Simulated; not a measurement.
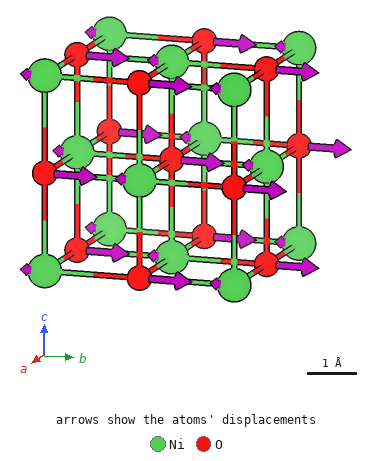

The lowest optical mode of crystalline NiO, space group Fm-3m (No. 225), at the zone centre. Displacements are drawn as purple arrows; their common scale and sign are arbitrary. The picture is a ball-and-stick view of the conventional cell (4 times the calculation's cell), seen slightly off an axis. Lengths and directions refer to the drawn axes.

Theory: DFT PBEsol, scalar-relativistic, plane waves, PAW.

Input
```yaml
crystal:
  lattice:
    - [0.0, 2.0580571376, 2.0580571376]
    - [2.0580571376, 0.0, 2.0580571376]
    - [2.0580571376, 2.0580571376, 0.0]
  atoms:
    - { symbol: Ni, position: [0.0, 0.0, 0.0], spin: 1.14 }
    - { symbol: O, position: [0.5, 0.5, 0.5], spin: 0.2 }
basis:
  ecutwfc: 420
kpoints:
  mp_grid: { grid: [26, 26, 26] }
hamiltonian:
  xc: pbesol
scf:
  occupations: { method: gaussian, width: 0.15 }
output:
  eigenvalues: true
  populations: true
magnetization:
  spin_polarized: true
phonons:
  method: fd
  supercell: [1, 1, 1]
  amplitude: 0.02
  eigenvectors: true
  dielectric: false
```

Launched with:
```bash
dft run input.yaml --threads 2 --pin off --max-ram 5120MiB --backend cpu --events-out ev --progress --plain --runs-dir out
```

> Is the structure stable against all modes at this point?

Yes: this softest mode has a real frequency, and so have all others here. That speaks for this wave vector alone: the rest of the zone isn't judged here. This is the T₁u mode (triply degenerate; one member of the set is drawn) at 320 cm⁻¹, the only optical level, infrared-active by symmetry. The O sublattice moves against the Ni sublattice, along b; it stretches short Ni–O bonds (2.06 Å); the kinetic energy is shared as O 79 %, Ni 21 %. In this calculation the crystal has no gap, so free carriers would screen its infrared response.

Run time: the PBEsol phonon run behind this took 98 s on 2 threads of Intel Xeon Platinum 8375C (Ice Lake), with a peak memory of 1.3 GiB. The host was shared, so the time is rough. The program was a development build.
